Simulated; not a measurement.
## Nb: 9 runs along one coordinate

System: Nb (I4/mmm, 1 atom in the cell).
Method: DFT PBE, scalar-relativistic, plane waves, PAW, no spin polarisation.

The 9 runs differ only in the geometry, by a strain of the cell at fixed fractional positions. Against run 5, the strain is εzz = η. The structure derives from an entry of the Crystallography Open Database.

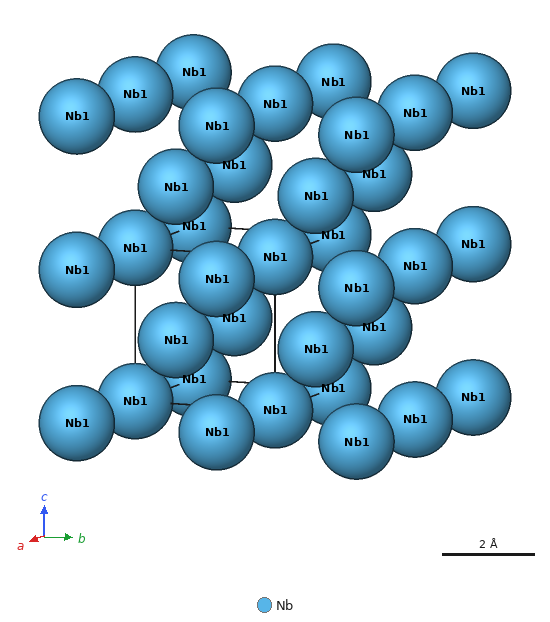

Figure 1. The structure of run 5 (spheres-only view of the cell 2 times as large as that of the calculation, set on its symmetry axes, repeated 2 × 2 × 2, seen slightly off an axis; atoms are numbered from 1 in the order of the input).

## Input of run 5
```yaml
crystal:
  lattice:
    - [-1.66395, 1.66395, 1.70554875]
    - [1.66395, -1.66395, 1.70554875]
    - [1.66395, 1.66395, -1.70554875]
  atoms:
    - { symbol: Nb, position: [0.0, 0.0, 0.0] }
basis:
  ecutwfc: 420
kpoints:
  mp_grid: { grid: [20, 20, 20] }
hamiltonian:
  xc: pbe
scf:
  occupations: { method: gaussian, width: 0.15 }
output:
  forces: true
  stress: true
  eigenvalues: true
```

Command:
```bash
dft run input.yaml --threads 1 --pin off --max-ram 1228MiB --backend cpu --events-out ev --progress --plain --runs-dir out
```

Lattice vectors (Å) and fractional positions of run 5:
```
  -1.663950    1.663950    1.705549
   1.663950   -1.663950    1.705549
   1.663950    1.663950   -1.705549
Nb  0.000000  0.000000  0.000000
```

Run 3 differs from it as follows:
```diff
-    - [-1.66395, 1.66395, 1.70554875]
-    - [1.66395, -1.66395, 1.70554875]
-    - [1.66395, 1.66395, -1.70554875]
+    - [-1.66395, 1.66395, 1.5807525]
+    - [1.66395, -1.66395, 1.5807525]
+    - [1.66395, 1.66395, -1.5807525]
```

## Results, with one run withheld

| run | strain parameter η (%) | free energy per atom, from the lowest run given (meV) | pressure (GPa) |
| --- | --- | --- | --- |
| 1 | −12.1951 | 125.81 | 19.08 |
| 2 | −9.7561 | 59.27 | 12.30 |
| 3 | −7.3171 | ? | ? |
| 4 | −4.8780 | 0.00 | 1.60 |
| 5 | 0.0000 | 14.73 | −6.38 |
| 6 | 2.4390 | 44.76 | −9.57 |
| 7 | 4.8780 | 87.08 | −12.34 |
| 8 | 6.0976 | 112.28 | −13.59 |
| 9 | 7.3171 | 139.91 | −14.75 |

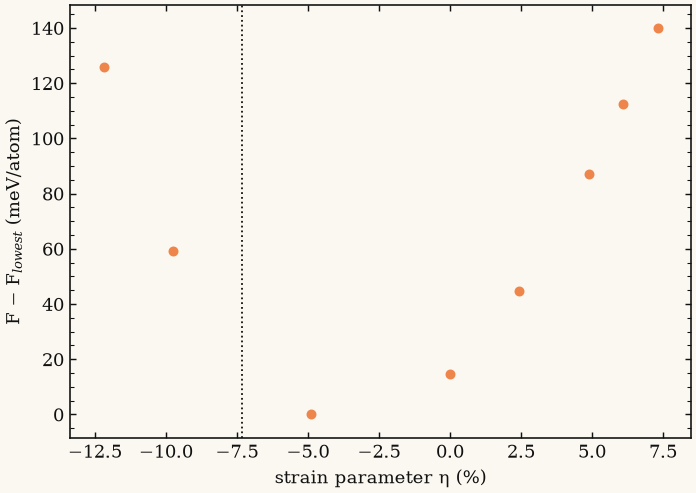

Figure 2. Free energy per atom of the runs given; the dotted line marks run 3.

Estimate the energy of run 3 from the others.

A cubic polynomial in the coordinate, fitted to the 8 runs given, misses them by at most 1.05 meV per atom. With x = η + 0.7622, it reads F = 7.9231 + 7.7803 x + 1.2709 x² − 0.026894 x³ (meV per atom). At run 3 it gives 19.10 meV per atom, and the run itself gives 19.19. The fit has its minimum at η = −3.5725 %.

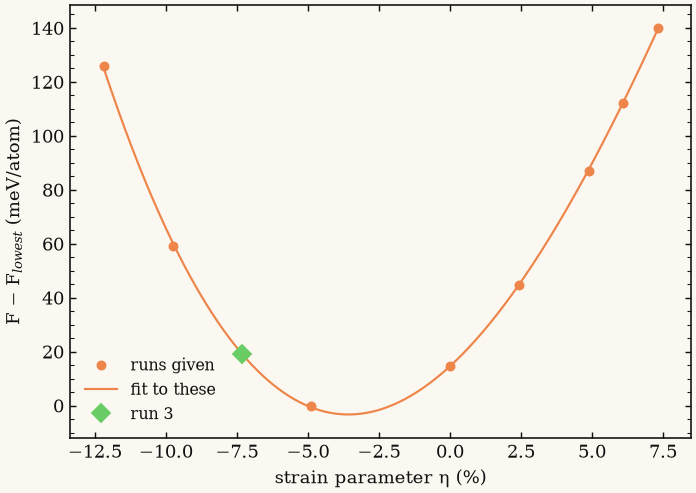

Figure 3. The fit and the withheld run.

## Output, shortened to warnings, some set-up lines, iterations and results (run 3)
```
Basis set: ecut = 420 eV, 353 PW (Γ), exchange–correlation on 40×40×40 points (8 copies of the dense FFT grid, shifted against one another)
Symmetry: 16 space group operations
k-points: 641 of 8000
Initial density: superposition of atomic densities (neutral atoms: chi_scale 0, normalization atom), corrected by the library's trained network
[...]
SCF iter   1: F=—  HF=-4552.269446 eV  |F-HF|=—  |Δ(HF+E_count)|=         —  Δρ=3.41e-3  dr2=1.33e-3  ethr=1.77e-3  ⟨swp⟩=5.0  Hψ=39867  notcnv=0
SCF iter   2: F=—  HF=-4552.269193 eV  |F-HF|=—  |Δ(HF+E_count)|=   2.54e-4  Δρ=1.42e-3  dr2=1.56e-4  ethr=1.02e-5  ⟨swp⟩=2.2  Hψ=14957  notcnv=0
SCF iter   3: F=—  HF=-4552.269205 eV  |F-HF|=—  |Δ(HF+E_count)|=   1.25e-5  Δρ=3.93e-4  dr2=1.30e-5  ethr=1.20e-6  ⟨swp⟩=1.0  Hψ=6905  notcnv=0
SCF iter   4: F=—  HF=-4552.269206 eV  |F-HF|=—  |Δ(HF+E_count)|=   1.05e-6  Δρ=2.92e-5  dr2=4.05e-8  ethr=1.00e-7  ⟨swp⟩=1.1  Hψ=7002  notcnv=0
SCF iter   5: F=-4552.269206 eV  HF=-4552.269206 eV  |F-HF|=1.88e-10  |Δ(HF+E_count)|=   2.26e-8  Δρ=3.50e-6  dr2=7.26e-10  ethr=3.11e-10  ⟨swp⟩=2.5  Hψ=10951  notcnv=0
SCF iter   6: F=-4552.269206 eV  HF=-4552.269206 eV  |F-HF|=9.09e-13  |Δ(HF+E_count)|=  2.83e-10  Δρ=6.65e-7  dr2=2.29e-11  ethr=5.59e-12  ⟨swp⟩=1.6  Hψ=22712  notcnv=0
SCF 1 converged in 6 iterations: F = -4552.269206 eV  dr2 = 2.29e-11
SCF converged after 6 iterations
Free energy (F): -4552.269206 eV
Harris-Foulkes:  -4552.269206 eV  (|F-HF|=9.09e-13)
Internal energy: -4552.252575 eV  (E = F + TS)
E sigma→0 (E₀):  -4552.260891 eV
Entropy (-TS):   -0.016631 eV (-16.631 meV/atom)
Fermi energy:    18.386908 eV
--- Per-component energies (eV) ---
  E_band       = -59.419577
  E_kinetic    = 396.512260
  E_local      = -677.018593  (includes V_loc(G=0)·N_el)
  E_nonlocal   = 120.117148
  E_hartree    = 211.335205
  E_xc         = -176.186048
  E_vxc        = -213.823562  (∫ρ·V_xc dr)
  E_paw        = -3073.548216  (= ΣΔE_a)
  E_vpaw       = -107.877225  (= ΣTr[D̂ρ^β])
  E_aug_tail   = 0.000006  (compensation charges beyond the density's cutoff)
  E_ewald      = -1353.464339
  E_smearing   = -0.016631  (= −TS)
  E_closure    = 0.000000  (closes the sum)
  Σ components = -4552.269206   (vs F -4552.269206, Δ=0.00e0)
--- Forces (eV/Å), atoms counted from 1 ---
  atom   1  Nb     0.00000000     0.00000000    -0.00000000
  max |Σ_I F_I| component: 1.17e-31 eV/Å
--- Stress (GPa, compression-positive) ---
        4.761839       0.000000       0.000000
        0.000000       4.761839       0.000000
        0.000000      -0.000000      10.042853
  P = ⅓ Tr σ = 6.5222 GPa (65.222 kbar)
```

Time and hardware: 9 timed runs behind this (PBE single point) took 2.8 to 3.3 s of wall time each (median 2.9 s), on one thread (processor not recorded). The program was a development build.
